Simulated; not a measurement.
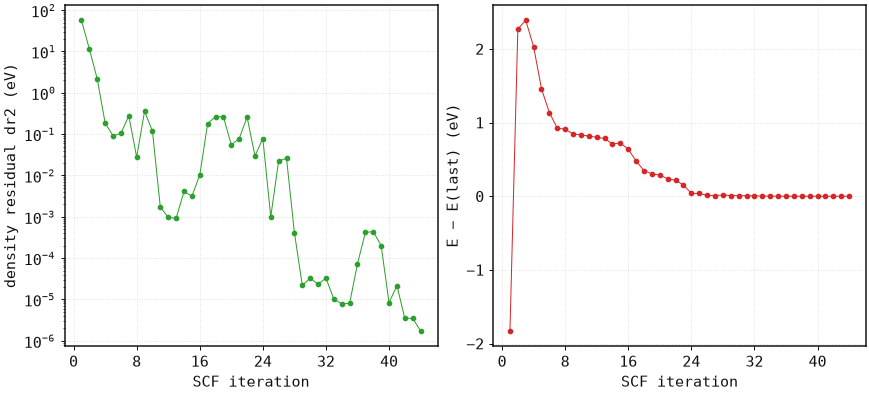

The plot shows the SCF iterations of a calculation: density residual dr2, Harris–Foulkes energy less its last value.

PrTe (4 atoms in the cell), run with an electronic-structure code.

```
crystal:
  lattice:
    - [3.14843022, 6.29686043, 3.14843022]
    - [3.14843022, 0.0, 3.14843022]
    - [-3.14843022, 0.0, 3.14843022]
  atoms:
    - { symbol: Te, position: [0.0, 0.5, 0.5] }
    - { symbol: Te, position: [0.5, 0.5, 0.0] }
    - { symbol: Pr, position: [0.0, 0.0, 0.0], spin: 2.3, spin_axis: [0, 0, 1] }
    - { symbol: Pr, position: [0.5, 0.0, 0.5], spin: 2.3, spin_axis: [0, 0, 1] }
kpoints:
  mp_grid: { grid: [5, 5, 5], shift: [0, 0, 0] }
magnetization:
  noncollinear: true
  spin_orbit: true
scf:
  occupations: { method: fermi_dirac, width: 0.0133 }
  lower_state_search: light
hamiltonian:
  pseudopotentials: { kind: paw_fr }
  xc: pbe
  hubbard:
    projectors: all-electron-ortho-atomic
    sites: [{ species: Pr, l: f, u_eff: 2.06 }]
basis:
  ecutwfc: "44.1 Ry"
output:
  forces: true
  stress: true
  eigenvalues: true
```

Command:
```bash
dft run input.yaml --threads 1 --pin off --max-ram 2560MiB --backend cpu --events-out ev --progress --plain --runs-dir out
```

Question: How did this run end?

Answer: It did not finish: the time limit cut it off after 44 iterations. The residual comes down slowly and unevenly, and has reached only 1.7 × 10⁻⁶ when the run stops. The program keeps the magnetisation out of the quasi-Newton mixer until iteration 11 and then restarts the mixer with it.

Question: What is the residual at the start and at the end?

Answer: It starts near 60 and ends near 2 × 10⁻⁶ eV.

Timing: the run behind this (4 atoms in its input) was stopped at its time limit after 15 min of wall time on one thread (processor not recorded). The program was a development build.
